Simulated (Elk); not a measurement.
# A series of single points on P

System: P (Cmce, 4 atoms in the cell).
Method: Kohn-Sham DFT of a periodic cell, PBEsol, APW+lo converged, no spin polarisation (Elk 11.2.3 (patched build)).

The 5 runs differ only in the geometry, by an even scaling of the cell at fixed fractional positions. The structure derives from a Materials Project entry.

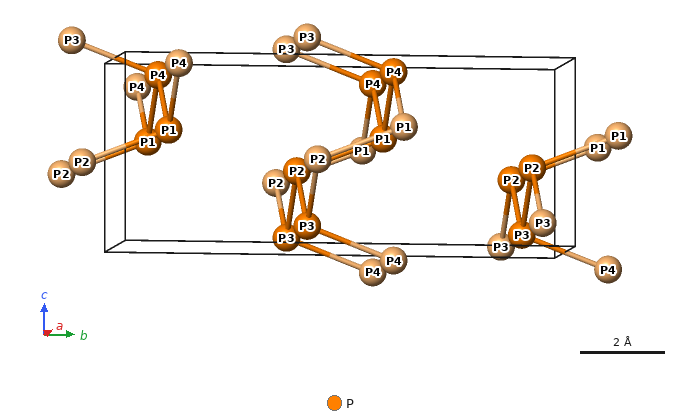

Figure 1. The structure of run 3 (ball-and-stick view of the cell 2 times as large as that of the calculation, set on its symmetry axes, seen at an oblique angle; neighbours outside the cell are drawn fainter; atoms are numbered from 1 in the order of the input). An atom can appear more than once, as a periodic image.

### Input of run 3
```
tasks
  0

xctype
  22

rgkmax
  10.0

gmaxvr
  20.0

lmaxapw
  10

lmaxo
  10

nrmtscf
  1.5

nxlo
  2

lorbcnd
  .true.

nempty
  8

epspot
  1e-06

epsengy
  1e-05

maxscl
  120

stype
  3

swidth
  0.001837466

tforce
  .true.

sppath
  './'

avec
  3.09288472458 -10.25811089850 0.00000000000
  3.09288472458 10.25811089850 0.00000000000
  0.00000000000 0.00000000000 8.52859945518

atoms
  1
  'P.in'
  4
  0.9041431300 0.0958568700 0.5888151700   0.000 0.000 0.000
  0.0958568700 0.9041431300 0.4111848300   0.000 0.000 0.000
  0.5958568700 0.4041431300 0.0888151700   0.000 0.000 0.000
  0.4041431300 0.5958568700 0.9111848300   0.000 0.000 0.000

ngridk
  8 8 6
```

Command:
```bash
OMP_NUM_THREADS=4 elk
```

Run 2 has the same physical settings and fractional positions; its lattice vectors (Å) are:
```
   1.625474   -5.391177    0.000000
   1.625474    5.391177    0.000000
   0.000000    0.000000    4.482228
```

### Results, with one run withheld

```tsv
run	volume per atom (Å³)	free energy per atom, from the lowest run given (meV)	gap on the mesh (eV)
1	19.230	14.59	0.05
2	19.639	?	?
3	20.049	0.50	0.02
4	20.458	0.00	0.01
5	20.867	3.28	0.04
```

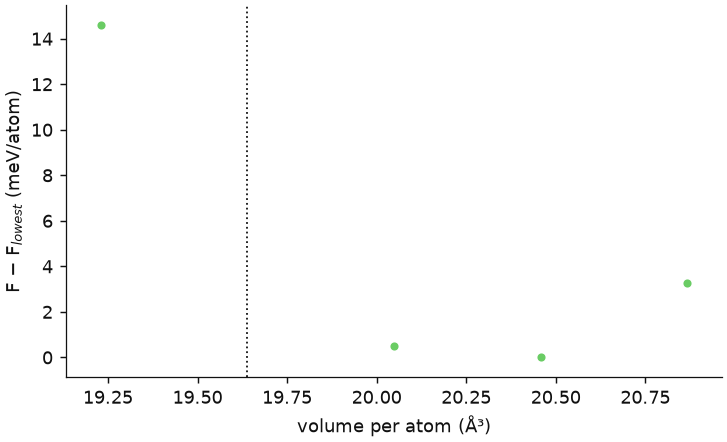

Figure 2. Free energy per atom of the runs given; the dotted line marks run 2.

Fit the runs given and predict run 2.

A quadratic polynomial in V^(−2/3) (the Birch–Murnaghan form), fitted to the 4 runs given, misses them by under 0.01 meV per atom. With x = V^(−2/3) − 0.13511 Å⁻², it reads F = 0.059005 + 905.12 x + 6.0478e+05 x² (meV per atom). At run 2 it gives 5.23 meV per atom, and the run itself gives 5.20. The fit has its minimum at 20.304 Å³ per atom, where V d²F/dV² gives 76.6 GPa. Cell shape and fractional positions are held, so this is the stiffness under even scaling; the relaxed bulk modulus wasn't computed. The gap on the mesh lies between 0.01 eV (run 4) and 0.05 eV (run 1); run 2 has 0.04 eV. These are gaps of this functional on this mesh, which can miss the band edges; they aren't the measured gap.

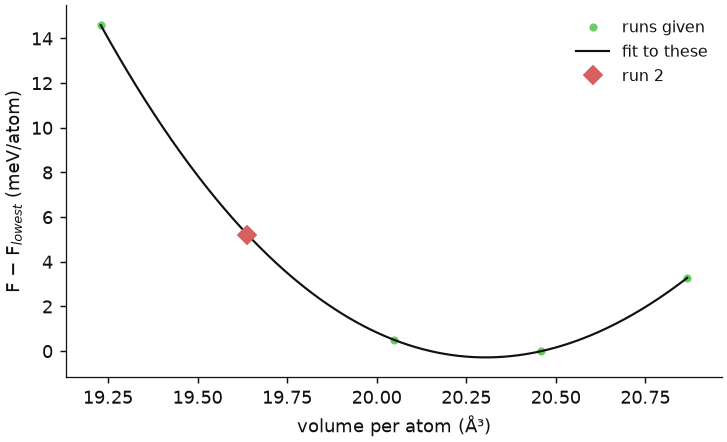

Figure 3. The fit and the withheld run.

### End of the output (run 2)
```
[...]
 total calculated charge     :    59.99422389
 total charge                :    60.00000000
 error                       :   0.5776106583E-02

┌──────────────────────────────┐
│ Self-consistent loop stopped │
└──────────────────────────────┘

Warning : core states of species 1 leak from the muffin-tin :   0.1443557244E-02

Wrote STATE.OUT

Warning : forces can be off the total's slope at a low rgkmax or by a GGA

Forces :
 species :    1 (P)
  atom :    1
   Hellmann-Feynman          :    -0.00000000    0.45849725   -0.43818393
   IBS                       :     0.00000000   -0.45021987    0.42775866
   total force               :    -0.00000000    0.00827738   -0.01042528
   total magnitude           :     0.01331170
  atom :    2
   Hellmann-Feynman          :     0.00000000   -0.45849725    0.43818393
   IBS                       :    -0.00000000    0.45021987   -0.42775866
   total force               :     0.00000000   -0.00827738    0.01042528
   total magnitude           :     0.01331170
  atom :    3
   Hellmann-Feynman          :     0.00000000   -0.45849725   -0.43818393
   IBS                       :    -0.00000000    0.45021987    0.42775866
   total force               :     0.00000000   -0.00827738   -0.01042528
   total magnitude           :     0.01331170
  atom :    4
   Hellmann-Feynman          :    -0.00000000    0.45849725    0.43818393
   IBS                       :     0.00000000   -0.45021987   -0.42775866
   total force               :    -0.00000000    0.00827738    0.01042528
   total magnitude           :     0.01331170
```

The program warns: core states of species 1 leak from the muffin-tin; forces can be off the total's slope: 2 to 8 per cent in diamond at rgkmax 7 and under, 4e-4 Ha/bohr in iron by PBE: check them with a larger rgkmax.

Timing: 5 timed runs behind this (PBEsol equation of state; inputs of 4 atoms) needed 12 to 16 min of wall time each (median 13 min), on 4 threads of Intel Xeon Platinum 8259CL (Skylake/Cascade Lake). The hosts were shared with other jobs.
